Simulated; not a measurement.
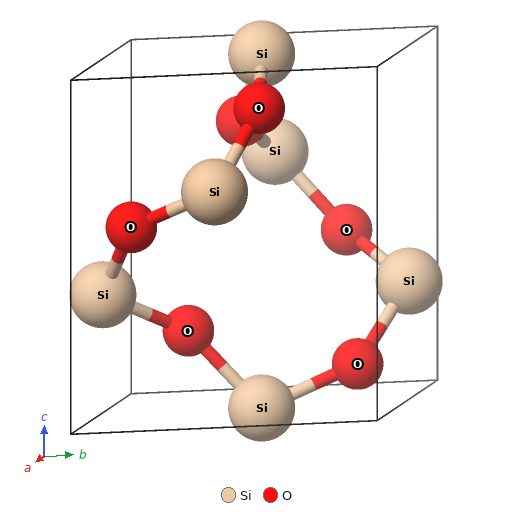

System: SiO₂, space group P3_121 (No. 152). The picture shows the cell.

The given structure:
```xyz
9
Lattice="4.9250 0.0000 0.0000 -2.4625 4.2651 0.0000 0.0000 0.0000 5.4175" Properties=species:S:1:pos:R:3 pbc="T T T"
Si    2.3115    0.0000    1.8058
Si   -1.1558    2.0018    3.6116
Si    1.3067    2.2633    0.0000
O     1.3750    1.1448    1.1644
O     3.2461    0.6184    2.9702
O     2.7664    2.5020    4.7760
O     0.3039    1.7632    4.2531
O    -1.0875    3.1204    2.4473
O     0.7836    3.6467    0.6414
```

Displacement pattern for amplitude 1 (x, y, z for each atom, in the order of the cell):
```csv
atom,x,y,z
Si1,0.18,-0.02,0.01
Si2,-0.13,-0.16,-0.08
Si3,-0.10,0.18,0.07
O4,0.49,0.49,0.40
O5,0.03,-0.42,0.33
O6,-0.53,0.44,-0.73
O7,-0.54,-0.33,0.71
O8,0.45,-0.57,-0.50
O9,0.17,0.41,-0.20
```

Calculation: a normal mode of the cell frozen into a crystal at growing amplitude, by plane-wave density functional theory with PAW datasets, free energies less that of the undisturbed cell, pressure positive in compression; scalar-relativistic. Level: r2SCAN, no spin polarisation.

- wave cutoff: 500 eV
- k mesh: 6×6×4
- occupations: Gaussian
- smearing width: 0.05 eV
- k shift: (0, 0, 0) (mesh steps)
- start: relaxed

Predict the energy change, force along the mode, pressure and gap on the k mesh against mode amplitude. The mode amplitude takes the values −0.200, −0.150, −0.100, −0.050, 0.000, 0.050, 0.100, 0.150, 0.175, 0.200 Å.

The energy rises on both sides of the starting structure, which is therefore the lowest of these points. The energy change is 89.5 meV/cell at mode amplitude −0.200 Å and 93.6 meV/cell at 0.200 Å; the lowest computed point is at mode amplitude 0.000 Å (0.0 meV/cell). The force along the mode falls from 1.00 eV/Å at mode amplitude −0.200 Å to −1.06 eV/Å at 0.200 Å, and changes sign near 0.000 Å. The pressure goes from −2.037 GPa at mode amplitude −0.200 Å to −1.996 GPa at 0.200 Å, not monotonically, with a high of −0.026 GPa at 0.000 Å.

```json
{"mode amplitude, largest move (Å)": "-0.200", "energy change (meV/cell)": "89.5", "force along the mode (eV/Å)": "1.00", "pressure (GPa)": "-2.037", "gap on the k mesh (eV)": "6.430"}
{"mode amplitude, largest move (Å)": "-0.150", "energy change (meV/cell)": "47.8", "force along the mode (eV/Å)": "0.68", "pressure (GPa)": "-1.167", "gap on the k mesh (eV)": "6.496"}
{"mode amplitude, largest move (Å)": "-0.100", "energy change (meV/cell)": "20.5", "force along the mode (eV/Å)": "0.42", "pressure (GPa)": "-0.536", "gap on the k mesh (eV)": "6.552"}
{"mode amplitude, largest move (Å)": "-0.050", "energy change (meV/cell)": "5.0", "force along the mode (eV/Å)": "0.20", "pressure (GPa)": "-0.154", "gap on the k mesh (eV)": "6.587"}
{"mode amplitude, largest move (Å)": "0.000", "energy change (meV/cell)": "0.0", "force along the mode (eV/Å)": "0.00", "pressure (GPa)": "-0.026", "gap on the k mesh (eV)": "6.592"}
{"mode amplitude, largest move (Å)": "0.050", "energy change (meV/cell)": "5.1", "force along the mode (eV/Å)": "-0.21", "pressure (GPa)": "-0.153", "gap on the k mesh (eV)": "6.578"}
{"mode amplitude, largest move (Å)": "0.100", "energy change (meV/cell)": "21.0", "force along the mode (eV/Å)": "-0.44", "pressure (GPa)": "-0.531", "gap on the k mesh (eV)": "6.520"}
{"mode amplitude, largest move (Å)": "0.150", "energy change (meV/cell)": "49.5", "force along the mode (eV/Å)": "-0.72", "pressure (GPa)": "-1.149", "gap on the k mesh (eV)": "6.454"}
{"mode amplitude, largest move (Å)": "0.175", "energy change (meV/cell)": "69.4", "force along the mode (eV/Å)": "-0.88", "pressure (GPa)": "-1.545", "gap on the k mesh (eV)": "6.418"}
{"mode amplitude, largest move (Å)": "0.200", "energy change (meV/cell)": "93.6", "force along the mode (eV/Å)": "-1.06", "pressure (GPa)": "-1.996", "gap on the k mesh (eV)": "6.379"}
```

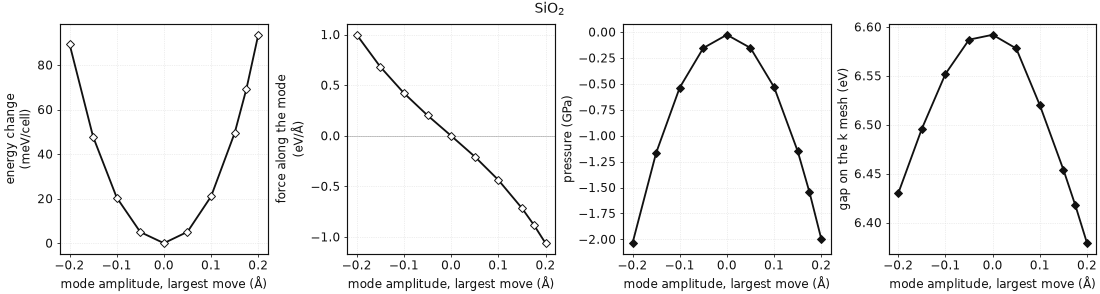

Cost: 10 of the runs behind this (r2SCAN single point; inputs of 9 atoms) took 9.4 to 37 s of wall time each (median 34 s), on 2 threads of Intel Xeon at 2.7 GHz or virtual AMD Turin (Zen 5). Launch command: `dft run input.yaml --threads 2 --pin off --max-ram 5120MiB --backend cpu --events-out ev --progress --plain --runs-dir out`. The hosts were shared with other jobs. The program was a development build.
